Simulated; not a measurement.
## Mending a single-point calculation on Mo

System: Mo (Im-3m, 1 atom in the cell).
Method of run A: DFT, PBE, all-electron LAPW, no spin polarisation.

The structure derives from an entry of the Crystallography Open Database. Some settings of this run were made unusual or wrong on purpose. Text and figures count atoms from 1; the logs count them from 0 in places.

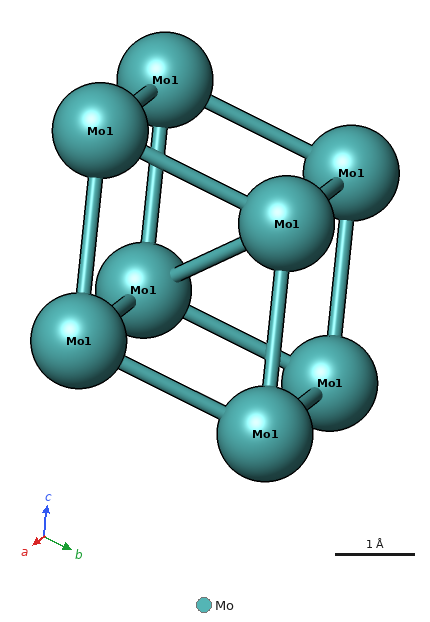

The input geometry (ball-and-stick view of the cell of the calculation, seen slightly off an axis; atoms are numbered from 1 in the order of the input).

**The input, run A**
```yaml
crystal:
  lattice:
    - [-1.5604560581, 1.5604560581, 1.5604560581]
    - [1.5604560581, -1.5604560581, 1.5604560581]
    - [1.5604560581, 1.5604560581, -1.5604560581]
  atoms:
    - { symbol: Mo, position: [0.0, 0.0, 0.0] }
kpoints:
  mp_grid: { grid: [16, 16, 16] }
scf:
  occupations: { method: fermi_dirac, width: 2.0 }
  max_iter: 100
hamiltonian:
  xc: pbe
  pseudopotentials: { kind: all_electron, lapw: { basis_error: 0.001 } }
output:
  forces: true
  stress: true
  eigenvalues: true
```

Launched with:
```bash
dft run input.yaml --threads 1 --pin off --max-ram 2048MiB --backend cpu --events-out ev --progress --plain --runs-dir out
```

Hardware: 1 thread of Intel Xeon (Granite Rapids), 64 GiB of memory available, shared host.

**Output, shortened to warnings, some set-up lines, iterations and results (run A)**
```
Basis set: ecut = 256.6036091406944 eV, 141 PW (Γ), exchange–correlation at level 2
Symmetry: 48 space group operations
k-points: 145 of 4096
Initial density: superposition of atomic densities (chi_scale 0.1, normalization cell)
[...]
SCF iter   1: F=—  HF=-110184.076689 eV  |F-HF|=—  |Δ(HF+E_count)|=         —  Δρ=3.53e-2  dr2=1.14e-1  ethr=3.78e-4  ⟨swp⟩=3.0  Hψ=25121  notcnv=0
SCF iter   2: F=—  HF=-110183.867146 eV  |F-HF|=—  |Δ(HF+E_count)|=   2.10e-1  Δρ=1.51e-2  dr2=2.54e-2  ethr=3.78e-4  ⟨swp⟩=2.0  Hψ=11337  notcnv=0
SCF iter   3: F=—  HF=-110183.861193 eV  |F-HF|=—  |Δ(HF+E_count)|=   5.95e-3  Δρ=9.10e-3  dr2=1.08e-2  ethr=8.48e-5  ⟨swp⟩=2.0  Hψ=11131  notcnv=0
SCF iter   4: F=—  HF=-110183.860758 eV  |F-HF|=—  |Δ(HF+E_count)|=   4.35e-4  Δρ=3.42e-3  dr2=1.91e-3  ethr=3.61e-5  ⟨swp⟩=2.0  Hψ=10956  notcnv=0
SCF iter   5: F=—  HF=-110183.861025 eV  |F-HF|=—  |Δ(HF+E_count)|=   2.67e-4  Δρ=8.63e-4  dr2=1.07e-4  ethr=3.56e-7  ⟨swp⟩=2.0  Hψ=19262  notcnv=0
SCF iter   6: F=—  HF=-110183.861026 eV  |F-HF|=—  |Δ(HF+E_count)|=   8.92e-7  Δρ=1.84e-4  dr2=2.62e-6  ethr=3.56e-7  ⟨swp⟩=2.0  Hψ=11265  notcnv=0
SCF iter   7: F=-110183.861026 eV  HF=-110183.861026 eV  |F-HF|=9.56e-9  |Δ(HF+E_count)|=   3.19e-7  Δρ=1.40e-5  dr2=1.07e-8  ethr=8.72e-9  ⟨swp⟩=2.5  Hψ=11378  notcnv=0
SCF 1 converged in 7 iterations: F = -110183.861026 eV  dr2 = 1.07e-8
SCF converged after 7 iterations
Free energy (F): -110183.861026 eV
Harris-Foulkes:  -110183.861026 eV  (|F-HF|=9.56e-9)
Internal energy: -110172.611038 eV  (E = F + TS)
E sigma→0 (E₀):  -110178.236032 eV
Entropy (-TS):   -11.249988 eV (-11249.988 meV/atom)
Fermi energy:    24.420985 eV
--- Per-component energies (eV) ---
  E_band       = -4025.082354
  E_kinetic    = 114192.942304
  E_xc         = -3373.355417
  E_electrostatic = -220992.197926  (all electrons and nuclei)
  E_smearing   = -11.249988  (= −TS)
  E_closure    = 0.000000  (closes the sum)
  E_atoms      = -110166.923224  (free atoms, spherical and without spin; not in F)
  Σ components = -110183.861026   (vs F -110183.861026, Δ=0.00e0)
  Basis errors (estimates in eV, not in F): energy 2.4e-4 per atom: plane waves 2.2e-4 (1.2e-4 summed), levels above the bands 4.2e-8, relativity 5.7e-8, radial functions 1.6e-5, core shells 2.2e-7; eigenvalues (radial functions only) 4.2e-4; not estimated: angular momenta, meshes, grids; target …
--- Forces (eV/Å), atoms counted from 1 ---
  atom   1  Mo    -0.00000000    -0.00000000     0.00000000
  max |Σ_I F_I| component: 1.71e-30 eV/Å
--- Stress (GPa, compression-positive) ---
       72.865753      -0.000000      -0.000000
       -0.000000      72.865753      -0.000000
       -0.000000      -0.000000      72.865753
  P = ⅓ Tr σ = 72.8658 GPa (728.658 kbar)
```

Q: What went wrong, and how is the input to be mended?

A: A setting was made wrong on purpose: a smearing of electronvolts (`scf.occupations`). So wide a smearing fills empty bands and washes out gaps and moments. The run converged all the same; its numbers are those of the faulty input and shouldn't be used.

A run of the same system that converges differs from this input as follows (lines with − go, lines with + come):
```diff
-  occupations: { method: fermi_dirac, width: 2.0 }
-  max_iter: 100
+  occupations: { method: fermi_dirac, width: 0.05 }
```

**Output, shortened to warnings, some set-up lines, iterations and results (run B)**
```
Basis set: ecut = 256.6036091406944 eV, 141 PW (Γ), exchange–correlation at level 2
Symmetry: 48 space group operations
k-points: 145 of 4096
Initial density: superposition of atomic densities (chi_scale 0.1, normalization cell)
[...]
SCF iter   1: F=—  HF=-110178.410271 eV  |F-HF|=—  |Δ(HF+E_count)|=         —  Δρ=5.59e-2  dr2=2.75e-1  ethr=9.13e-4  ⟨swp⟩=2.4  Hψ=16940  notcnv=0
SCF iter   2: F=—  HF=-110177.852137 eV  |F-HF|=—  |Δ(HF+E_count)|=   5.58e-1  Δρ=2.34e-2  dr2=5.62e-2  ethr=9.13e-4  ⟨swp⟩=2.2  Hψ=8582  notcnv=0
SCF iter   3: F=—  HF=-110177.835699 eV  |F-HF|=—  |Δ(HF+E_count)|=         —  Δρ=1.34e-2  dr2=2.23e-2  ethr=1.87e-4  ⟨swp⟩=2.0  Hψ=7943  notcnv=0
SCF iter   4: F=—  HF=-110177.835165 eV  |F-HF|=—  |Δ(HF+E_count)|=   5.34e-4  Δρ=5.00e-3  dr2=3.97e-3  ethr=7.42e-5  ⟨swp⟩=2.0  Hψ=7626  notcnv=0
SCF iter   5: F=—  HF=-110177.835709 eV  |F-HF|=—  |Δ(HF+E_count)|=   5.44e-4  Δρ=1.35e-3  dr2=2.75e-4  ethr=9.19e-7  ⟨swp⟩=2.0  Hψ=13541  notcnv=0
SCF iter   6: F=—  HF=-110177.835708 eV  |F-HF|=—  |Δ(HF+E_count)|=   1.33e-6  Δρ=2.80e-4  dr2=6.14e-6  ethr=9.17e-7  ⟨swp⟩=2.0  Hψ=8002  notcnv=0
SCF iter   7: F=-110177.835709 eV  HF=-110177.835709 eV  |F-HF|=9.87e-9  |Δ(HF+E_count)|=   1.06e-6  Δρ=2.28e-5  dr2=3.03e-8  ethr=2.05e-8  ⟨swp⟩=2.0  Hψ=8002  notcnv=0
SCF 1 converged in 7 iterations: F = -110177.835709 eV  dr2 = 3.03e-8
SCF converged after 7 iterations
Free energy (F): -110177.835709 eV
Harris-Foulkes:  -110177.835709 eV  (|F-HF|=9.87e-9)
Internal energy: -110177.831871 eV  (E = F + TS)
E sigma→0 (E₀):  -110177.833790 eV
Entropy (-TS):   -0.003838 eV (-3.838 meV/atom)
Fermi energy:    24.221187 eV
--- Per-component energies (eV) ---
  E_band       = -4055.868140
  E_kinetic    = 114180.858190
  E_xc         = -3371.788310
  E_electrostatic = -220986.901751  (all electrons and nuclei)
  E_smearing   = -0.003838  (= −TS)
  E_closure    = 0.000000  (closes the sum)
  E_atoms      = -110166.923224  (free atoms, spherical and without spin; not in F)
  Σ components = -110177.835709   (vs F -110177.835709, Δ=0.00e0)
  Basis errors (estimates in eV, not in F): energy 2.4e-4 per atom: plane waves 2.0e-4 (1.0e-4 summed), levels above the bands 1.6e-83, relativity 5.9e-8, radial functions 4.3e-5, core shells 2.2e-7; eigenvalues (radial functions only) 2.5e-6; not estimated: angular momenta, meshes, grids; target …
--- Forces (eV/Å), atoms counted from 1 ---
  atom   1  Mo    -0.00000000     0.00000000     0.00000000
  max |Σ_I F_I| component: 1.74e-30 eV/Å
--- Stress (GPa, compression-positive) ---
       10.518847       0.000000       0.000000
        0.000000      10.518847       0.000000
        0.000000       0.000000      10.518847
  P = ⅓ Tr σ = 10.5188 GPa (105.188 kbar)
```

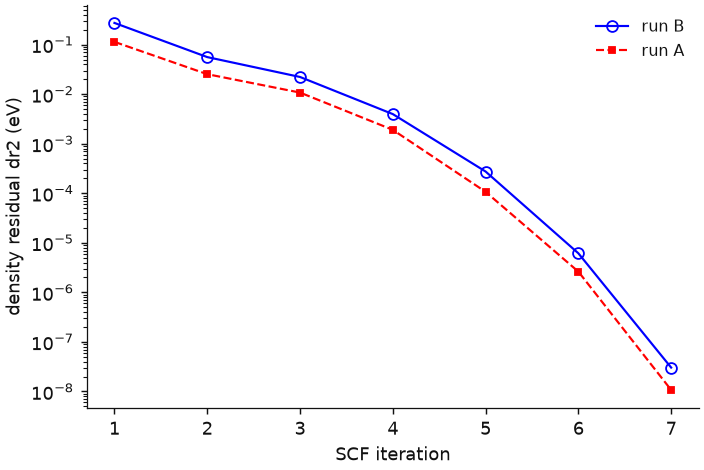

Convergence of the two runs: density residual dr2 against the SCF iteration. Run B takes 7 iterations in all, and run A takes 7.

**The two runs side by side**

```tsv
quantity	run A	run B
outcome	converged	converged
free energy per atom (eV)	−110183.8610	−110177.8357
energy per atom, smearing taken to zero (eV)	−110178.2360	−110177.8338
pressure (GPa)	72.87	10.52
largest force (eV/Å)	0.000	0.000
SCF iterations	7	7
irreducible k-points	145	145
plane waves at Γ	141	141
wall time (shared host)	9.3 s	6.3 s
```

The energy of run B (smearing taken to zero) is 402.2 meV per atom higher, which comes mainly from the change of smearing; a solver setting shouldn't move a converged energy. The pressure goes from 72.87 to 10.52 GPa. The free energy holds the term −TS of the smearing, so it falls as the width grows. The number of SCF iterations is the same. On the same kind of shared host run B took about 0.68 times as long.

Notes on run B: The cell is under a pressure of 10.5 GPa at this level, so it is not at its volume of zero pressure.
